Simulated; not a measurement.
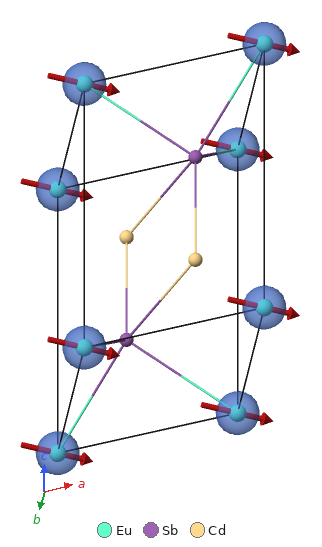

The picture shows: EuCd$_{2}$Sb$_{2}$. Isosurface of the size of the magnetisation density at 3 e/Å³ (blue), with the spin moments of the magnetic sites as arrows; seen at an oblique angle.

Space group P-3m1; a cell that goes back to a database of computed crystals (as listed there, or changed since), not necessarily the ambient phase; no Hubbard U on the f states.

Level of theory: Kohn-Sham DFT of a periodic cell, PBE, spin-orbit coupling, built-in PAW.

The density is the valence pseudo-density of a PAW calculation; it isn't the true density close to the nuclei.

```
Eu Sb Cd
1.0
     4.74392    0.00000    0.00000
    -2.37196    4.10836    0.00000
     0.00000    0.00000    7.70452
Eu Sb Cd
1 2 2
Direct
  0.00000 0.00000 0.00000
  0.33333 0.66667 0.24559
  0.66667 0.33333 0.75441
  0.33333 0.66667 0.63470
  0.66667 0.33333 0.36530
```

> Describe the magnetic structure.

Spin moments: Eu 6.4 μB. There is one magnetic site in the cell.

Cost: the PBE band structure with spin-orbit coupling behind this (5 atoms in its input) took 4.3 min of wall time on 2 threads of Intel Xeon 6975P-C (Granite Rapids), with a peak memory of 2.5 GiB. The host was shared, and the program was a development build.
